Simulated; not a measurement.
**SnO: single-point calculation (part 2 of 2)**

The same run, continued: SnO (P4/nmm, 32 atoms in the cell); DFT PBE+D3(BJ), scalar-relativistic, plane waves, PAW, PAW set soft_1, no spin polarisation; cutoff 420 eV, 4×4×4 k-mesh, Gaussian smearing of 0.1 eV. The structure derives from an entry of the Crystallography Open Database.

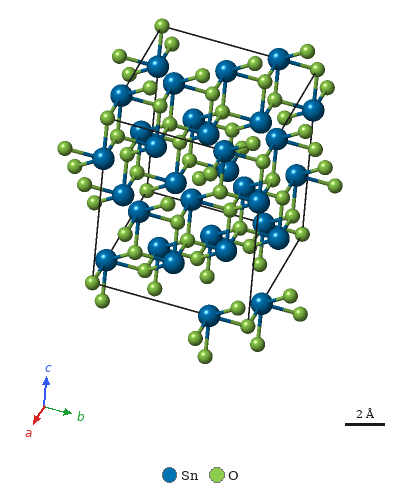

*The input geometry (ball-and-stick view of the cell of the calculation, seen at an oblique angle; bonded neighbours outside the cell are drawn too).*

**Output, continued**
```
  k-point 1: bands = ["-11.9418", "-11.9418", "-11.9363", "-11.9363", "-11.8747", "-11.8747", "-11.8747", "-11.8747", "-11.8682", "-11.8682", "-11.8682", "-11.8682", "-11.6773", "-11.6773", "-11.6525", "-11.6525", "-11.5738", "-11.5738", "-11.5703", "-11.5703", "-11.5646", "-11.5646", "-11.5646", "-11.5646", "-11.5640", "-11.5640", "-11.5553", "-11.5553", "-11.5553", "-11.5553", "-11.5532", "-11.5532", "-11.5505", "-11.5505", "-11.5456", "-11.5456", "-11.5437", "-11.5437", "-11.5424", "-11.5424",
      "-11.5424", "-11.5424", "-11.5413", "-11.5413", "-11.5314", "-11.5314", "-11.5314", "-11.5314", "-11.5083", "-11.5083", "-11.5052", "-11.5052", "-11.4935", "-11.4935", "-11.4928", "-11.4928", "-11.4837", "-11.4837", "-11.4837", "-11.4837", "-11.4712", "-11.4712", "-11.4700", "-11.4700", "-11.4700", "-11.4700", "-11.4694", "-11.4694", "-11.4688", "-11.4688", "-11.4613", "-11.4613", "-11.4613", "-11.4613", "-11.4603", "-11.4603", "-11.4587", "-11.4587", "-11.4587", "-11.4587",
      "-9.5791", "-9.5791", "-9.5486", "-9.5486", "-8.5304", "-8.5304", "-8.5304", "-8.5304", "-8.5014", "-8.5014", "-8.5014", "-8.5014", "-7.8189", "-7.8189", "-7.8128", "-7.8128", "1.3445", "1.3445", "1.7399", "1.7399", "1.7399", "1.7399", "1.8082", "1.8082", "1.8082", "1.8082", "2.0718", "2.0718", "3.3796", "3.3796", "3.8099", "3.8099", "4.2415", "4.2415", "4.2415", "4.2415", "4.2785", "4.2785", "4.3342", "4.3342",
      "4.3556", "4.3556", "4.4888", "4.4888", "4.7820", "4.7820", "4.7820", "4.7820", "5.9983", "5.9983", "6.0220", "6.0220", "6.3948", "6.3948", "6.3972", "6.3972", "6.5904", "6.5904", "6.5904", "6.5904", "6.6007", "6.6007", "6.7507", "6.7507", "6.7507", "6.7507", "7.5071", "7.5071", "7.6420", "7.6420", "7.6420", "7.6420", "7.8326", "7.8326", "7.8326", "7.8326", "8.8472", "8.8472", "9.3884", "9.3884",
      "11.5143", "11.5143", "11.8439", "11.8439", "11.8439", "11.8439", "12.4221", "12.4221", "12.4221", "12.4221", "12.5464", "12.5464", "12.9315", "12.9315", "13.3007", "13.3007", "13.5634", "13.5634", "14.0731", "14.0731", "14.0731", "14.0731", "14.4926", "14.4926", "14.7458", "14.7458", "14.7458", "14.7458", "15.1022", "15.1022", "15.7553", "15.7553"]
  k-point 2: bands = ["-11.9749", "-11.9202", "-11.9202", "-11.9202", "-11.9202", "-11.9101", "-11.9101", "-11.8436", "-11.8436", "-11.8436", "-11.8436", "-11.7487", "-11.7487", "-11.7487", "-11.7487", "-11.5792", "-11.5768", "-11.5768", "-11.5676", "-11.5676", "-11.5676", "-11.5676", "-11.5638", "-11.5638", "-11.5638", "-11.5638", "-11.5617", "-11.5617", "-11.5546", "-11.5546", "-11.5546", "-11.5546", "-11.5444", "-11.5439", "-11.5439", "-11.5439", "-11.5439", "-11.5429", "-11.5429", "-11.5429",
      "-11.5429", "-11.5334", "-11.5334", "-11.5334", "-11.5334", "-11.5292", "-11.5212", "-11.5212", "-11.4945", "-11.4945", "-11.4945", "-11.4945", "-11.4909", "-11.4884", "-11.4884", "-11.4884", "-11.4884", "-11.4847", "-11.4847", "-11.4847", "-11.4847", "-11.4804", "-11.4804", "-11.4804", "-11.4804", "-11.4786", "-11.4701", "-11.4701", "-11.4701", "-11.4701", "-11.4655", "-11.4655", "-11.4655", "-11.4655", "-11.4610", "-11.4610", "-11.4528", "-11.4528", "-11.4484", "-11.4484",
      "-10.0262", "-9.2084", "-9.2084", "-9.2084", "-9.2084", "-8.6438", "-8.6438", "-8.6438", "-8.6438", "-8.4120", "-8.4120", "-7.9670", "-7.9670", "-7.9670", "-7.9670", "-7.5196", "1.0767", "1.0767", "1.4296", "1.4296", "1.4296", "1.4296", "1.9743", "2.5642", "2.5642", "2.5642", "2.5642", "3.0431", "3.0431", "3.0431", "3.0431", "3.5101", "3.5101", "3.5101", "3.5101", "3.8894", "3.8894", "3.9289", "4.9385", "4.9385",
      "5.0341", "5.0341", "5.0341", "5.0341", "5.2795", "5.2795", "5.2795", "5.2795", "5.3500", "5.3500", "5.3500", "5.3500", "5.5696", "5.5696", "5.5696", "5.5696", "6.6038", "6.9064", "6.9064", "7.2906", "7.2906", "7.2906", "7.2906", "7.4473", "7.4473", "7.4473", "7.4473", "7.5050", "7.5050", "7.5050", "7.5050", "7.5577", "7.5577", "7.9338", "7.9338", "8.4082", "8.4082", "8.4082", "8.4082", "9.8451",
      "10.1971", "10.1971", "11.8596", "11.8596", "11.8596", "11.8596", "11.9446", "12.4277", "12.4277", "12.4277", "12.4277", "13.1594", "13.1594", "13.1594", "13.1594", "13.6929", "13.6929", "13.6929", "13.6929", "14.0181", "14.0181", "14.6426", "14.7174", "14.7174", "15.3637", "15.3637", "15.3637", "15.3637", "15.6649", "15.6649", "15.6649", "15.6649"]
  k-point 10: bands = ["-11.9540", "-11.9440", "-11.9222", "-11.9222", "-11.9185", "-11.8864", "-11.8864", "-11.8844", "-11.8734", "-11.8262", "-11.8262", "-11.8140", "-11.7493", "-11.7493", "-11.6571", "-11.5946", "-11.5842", "-11.5825", "-11.5825", "-11.5793", "-11.5793", "-11.5755", "-11.5755", "-11.5635", "-11.5597", "-11.5545", "-11.5543", "-11.5511", "-11.5511", "-11.5495", "-11.5491", "-11.5472", "-11.5472", "-11.5471", "-11.5470", "-11.5461", "-11.5454", "-11.5427", "-11.5401", "-11.5401",
      "-11.5386", "-11.5361", "-11.5361", "-11.5357", "-11.5357", "-11.5251", "-11.5228", "-11.5191", "-11.5127", "-11.5051", "-11.5010", "-11.5010", "-11.4994", "-11.4976", "-11.4963", "-11.4962", "-11.4943", "-11.4869", "-11.4869", "-11.4858", "-11.4802", "-11.4743", "-11.4706", "-11.4706", "-11.4686", "-11.4686", "-11.4654", "-11.4654", "-11.4639", "-11.4639", "-11.4609", "-11.4607", "-11.4593", "-11.4591", "-11.4591", "-11.4565", "-11.4547", "-11.4547", "-11.4516", "-11.4454",
      "-9.9264", "-9.5456", "-9.2055", "-9.2055", "-8.9469", "-8.8462", "-8.8462", "-8.4380", "-8.3780", "-8.3780", "-8.3399", "-8.1521", "-8.0374", "-8.0374", "-7.8101", "-7.5561", "0.8810", "1.2322", "1.3449", "1.4884", "1.8640", "1.8640", "2.0269", "2.0269", "2.0846", "2.1186", "2.6988", "2.6988", "2.8011", "2.8011", "3.0912", "3.9104", "4.0012", "4.1175", "4.1725", "4.1725", "4.2665", "4.2665", "4.2913", "4.4691",
      "4.5543", "4.7821", "4.8124", "4.8124", "5.2630", "5.2630", "5.3628", "5.3628", "5.4289", "5.6344", "5.6344", "5.8280", "5.8280", "5.8846", "5.9557", "5.9557", "5.9979", "6.0522", "6.0900", "6.3038", "6.3912", "6.9594", "7.1384", "7.1384", "7.1743", "7.2662", "7.3659", "7.3727", "7.3904", "7.5367", "7.6452", "7.8863", "8.1774", "8.1774", "8.3155", "8.3155", "8.8203", "8.9826", "8.9826", "9.6454",
      "11.1281", "11.9100", "12.0377", "12.0377", "12.1469", "12.2381", "12.2381", "12.3057", "12.3555", "12.4393", "12.5033", "12.7625", "13.0728", "13.0728", "13.2530", "13.2530", "13.5217", "13.7152", "13.8964", "14.2718", "14.2718", "14.2953", "14.3383", "14.3534", "14.3990", "14.4700", "14.4700", "14.7326", "14.7326", "14.9820", "15.5110", "15.5346"]
```

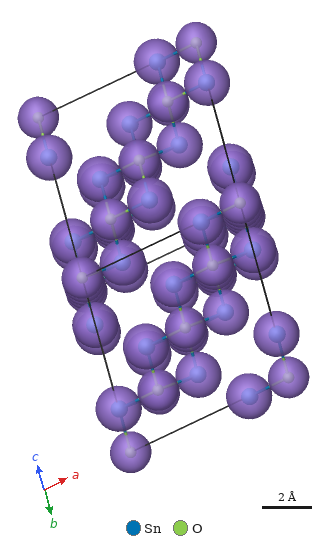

*Isosurface of the valence charge density (pseudo) at 0.6 e/Å³ (purple), seen at an oblique angle. Sticks mark near contacts. The outline is the calculation cell.*

At this value the density breaks into separate islands; it holds about 75 % of the electrons treated as valence (semicore included). It is pinched off along the Sn–O (2.24 Å) contacts. On the grid the lowest density along these lines, outside the cores, is 0.46 e/Å³ (Sn–O, 2.24 Å). The plotted fields are those of the smooth pseudo-waves, so they aren't physical inside the PAW spheres.

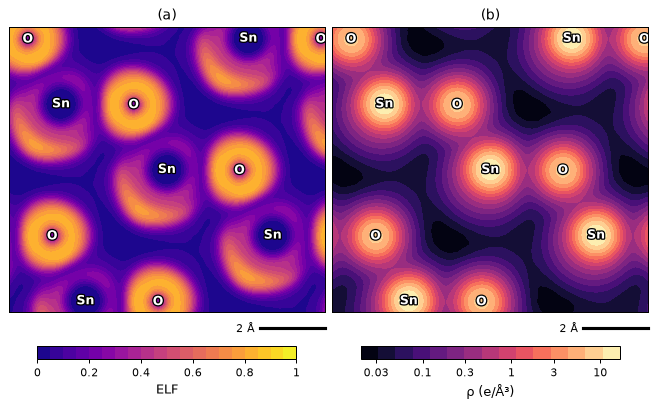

*(a) ELF; (b) valence pseudo-density on the (001) plane of the calculation cell.*

The plane passes through Sn and O nuclei. Sn–O (2.24 Å): the density is about 0.45 e/Å³ at the midpoint; the ELF is about 0.20 at the midpoint. Away from the nuclei the density in this plane falls to 0.02 e/Å³ at its lowest.

**Summary**

- outcome: converged
- space group (tolerance 0.01 Å): P4/nmm (129)
- electrons treated: 320
- free energy: −105475.8454 eV
- Fermi energy: 10.043 eV
- gap on the k-point mesh: 0.17 eV
- pressure: −0.01 GPa
- largest force (length of the vector): 0.008 eV/Å
- wall time: 8.9 s (CPU time 64 s)
- peak memory: 4 GiB
